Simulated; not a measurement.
**WSe₂: density, localisation and related maps**

```
CELL_PARAMETERS angstrom
3.31442 0.00000 0.00000
-1.65721 2.87038 0.00000
0.00000 0.00000 29.80009
ATOMIC_POSITIONS crystal
W 0.66667 0.33333 0.00336
W 0.33333 0.66667 0.76826
W 0.33333 0.66667 0.22838
Se 0.33333 0.66667 0.05911
Se 0.66667 0.33333 0.82407
Se 0.66667 0.33333 0.28411
Se 0.33333 0.66667 0.94757
Se 0.66667 0.33333 0.71251
Se 0.66667 0.33333 0.17263
```

Space group P3m1; a cell that goes back to a database of computed crystals (as listed there, or changed since), not necessarily the ambient phase.

The calculation used an electronic-structure code, DFT r2SCAN, scalar-relativistic, plane waves, PAW.

The density is the valence pseudo-density of a PAW calculation; it isn't the true density close to the nuclei.

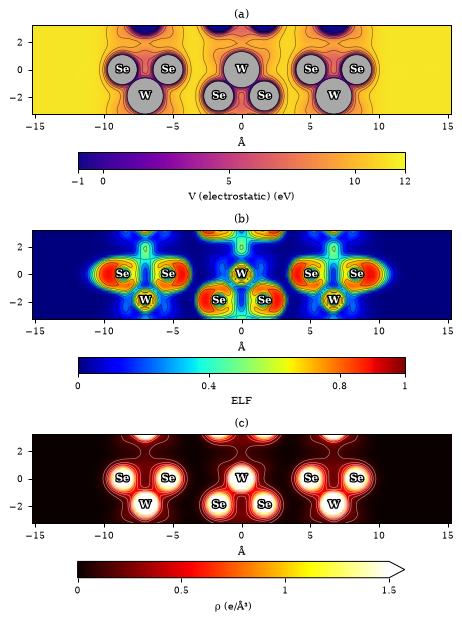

Figure 1. (a) electrostatic potential energy of an electron; (b) electron localisation function; (c) valence pseudo-density on the (110) plane of the conventional cell. Grey discs cover the atomic cores in the potential map.

What do the fields say about this system?

Answer. The plane passes through W and Se nuclei.
W–Se (2.53 Å): ρ is about 0.56 e/Å³ halfway; the ELF is about 0.55 at the midpoint.
The density dies away to nearly zero in the voids.
The features right at W lie inside the PAW spheres, where the map follows smoothed inner orbitals and isn't to be read closely.
Outside the cores the potential energy rises away from the atoms and is highest about 3.1 Å from the nearest atoms; its zero is arbitrary.

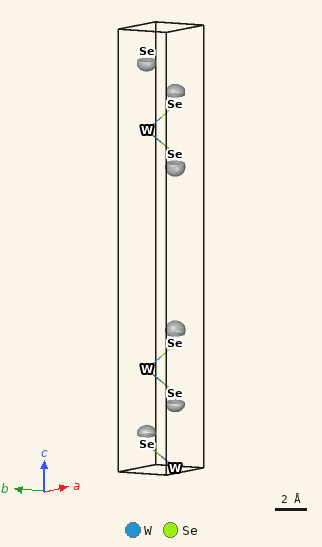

Figure 2. Isosurface of the ELF at 0.85 (grey), seen at an oblique angle. Core shells and regions of very low density are left out. Sticks mark near contacts.

Describe the localisation domains.

Answer. The ELF exceeds this value in six lobes on Se, pointing away from the bonds (lone pairs), counted in one cell of 9 atoms. Any copies at cell faces, edges or corners count once.

Does the calculation give a band gap?

Answer. It is gapped, with a Kohn–Sham gap of 1.5 eV on the k-point mesh (the band edges may lie off the mesh, which would make the gap smaller).

Timing: the r2SCAN single point behind this (9 atoms in its input) took 56 s on 2 threads of virtual AMD Turin (Zen 5), with a peak memory of 1.3 GiB. Launch command: `dft run input.yaml --threads 2 --pin off --max-ram 5120MiB --backend cpu --events-out ev --progress --plain --runs-dir out`. The host was shared, and the program was a development build.
